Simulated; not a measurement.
```cif
data_structure
_symmetry_space_group_name_H-M 'P 1'
_symmetry_Int_Tables_number 1
_cell_length_a 2.7720
_cell_length_b 2.7720
_cell_length_c 12.5954
_cell_angle_alpha 90.000
_cell_angle_beta 90.000
_cell_angle_gamma 120.000
_cell_volume 83.81
loop_
_atom_site_label
_atom_site_type_symbol
_atom_site_fract_x
_atom_site_fract_y
_atom_site_fract_z
_atom_site_occupancy
Mn1 Mn 0.33333 0.66667 0.16667 1
Mn2 Mn 0.00000 0.00000 0.50000 1
Mn3 Mn 0.66667 0.33333 0.83333 1
Ir1 Ir 0.00000 0.00000 0.00000 1
Ir2 Ir 0.66667 0.33333 0.33333 1
Ir3 Ir 0.33333 0.66667 0.66667 1
```

Space group R-3m; a cell that goes back to a database of computed crystals (as listed there, or changed since), not necessarily the ambient phase; spin-polarised.

All numbers below come from DFT r2SCAN, scalar-relativistic, plane waves, PAW.

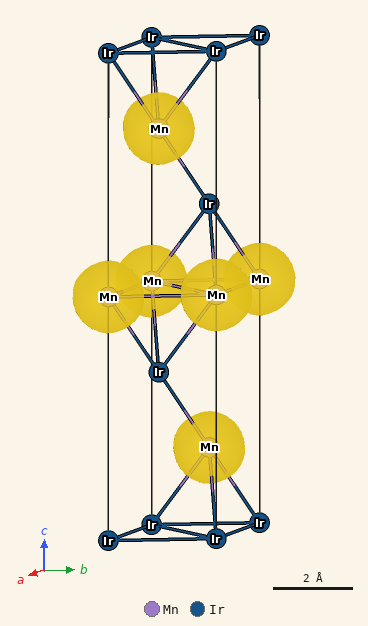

MnIr. Isosurface of the spin density (up minus down) at +0.2 e/Å³ (yellow), seen slightly off an axis. Sticks mark near contacts.

The density is the valence pseudo-density of a PAW calculation; it isn't the true density close to the nuclei.

Describe the spin distribution.

Answer. The largest spin moments sit on Mn: +3.5 μB (×3) in one cell of 6 atoms, with smaller moments on other sites: Ir (up to +0.05 μB): parallel main moments, as the calculation's own cell holds one site of this kind. The cell of the calculation (2 atoms) carries 3.6 μB of net spin moment.
